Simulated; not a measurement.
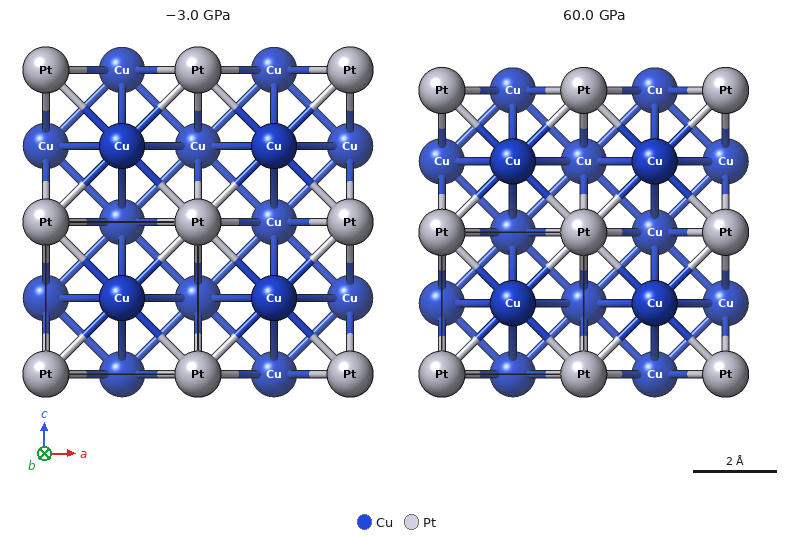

Solid Cu3Pt (set up in Pm-3m), relaxed (cell and atoms) at several target pressures. The picture shows the first and the last member. A ball-and-stick model of the cell of the calculation, repeated 2 × 1 × 2 with one cell outlined, seen along the b axis.

Computed with an electronic-structure code: DFT r2SCAN, scalar-relativistic, plane waves, PAW. Settings: plane-wave cutoff 500 eV; k-point mesh 12 × 12 × 12; occupations gaussian; smearing width 0.1 eV; no spin polarisation; cell and atoms relaxed; force threshold 0.008 eV/Å.

| pressure (GPa) | volume (Å³/atom) | a (Å) |
| --- | --- | --- |
| −3.0 | 12.703 | 3.704 |
| 0.0 | 12.496 | 3.684 |
| 3.0 | 12.307 | 3.665 |
| 8.0 | 12.028 | 3.637 |
| 15.0 | 11.692 | 3.603 |
| 30.0 | ? | ? |
| 60.0 | 10.306 | 3.455 |

> Estimate the missing row from the others, and compare with the calculation.

Murnaghan's form V = V₀(1 + B′P/B₀)^(−1/B′), with V₀ = 12.496 Å³ from the row at zero pressure, fits the other rows with B₀ = 192 GPa and B′ = 4.69 (largest miss 0.003 Å³). At 30.0 GPa it gives 12.496 × (1 + 4.69 × 30.0/192)^(−1/4.69) = 11.114 Å³ per atom. The calculation gives 11.120 Å³/atom (a = 3.543 Å). The estimate is 0.006 Å³/atom too low. From the first member to the last: Cu–Pt 2.619 → 2.443 Å, Cu–Cu 2.619 → 2.443 Å.

The whole series:

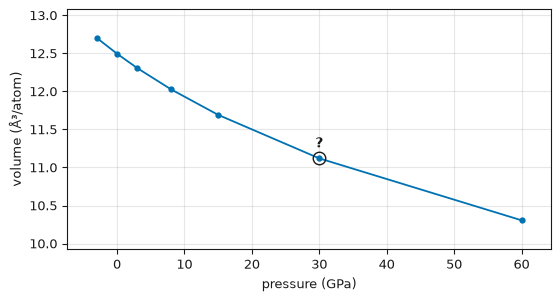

Whether another phase lies lower wasn't checked.

Timing: 7 of the runs behind this (inputs of 4 atoms) took 80 s to 2.1 min of wall time each (median 98 s), on one thread of Arm Neoverse V1. Of these: r2SCAN cell relaxation, 2 min. Launch command: `dft run input.yaml --threads 1 --pin off --max-ram 2560MiB --backend cpu --events-out ev --progress --plain --runs-dir out`. The hosts were shared with other jobs. The program was a development build.
